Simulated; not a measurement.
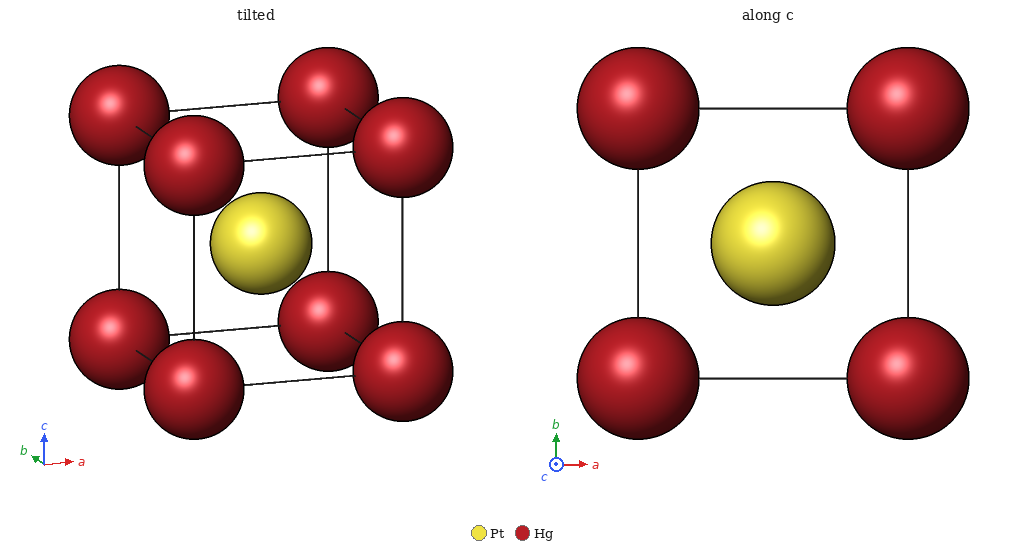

This spheres-only model is shown slightly off an axis and along the c axis. Atoms at the boundary of the conventional unit cell (the box) are drawn once for each face, edge or corner they touch.

Unit-cell dimensions: a = 3.27 Å, b = 3.27 Å, c = 3.40 Å, α = 90.00°, β = 90.00°, γ = 90.00°.

What ratio of elements does the structure have?

Answer. HgPt. The cell holds 1 Hg, 1 Pt, counting shared atoms by their share.

What space-group symmetry does the structure have?

Answer. P4/mmm (No. 123), with Pt on 1d and Hg on 1a.

The structure was taken from a structure as deposited in the Crystallography Open Database, with elements exchanged, so it need not be a known form of the compound. The geometry comes from a coarse first relaxation with DFT PBE, scalar-relativistic, plane waves, PAW.

Run time: the PBE cell relaxation behind this (2 atoms in its input) took 21 s (wall time) on one thread (processor not recorded). The program was a development build.
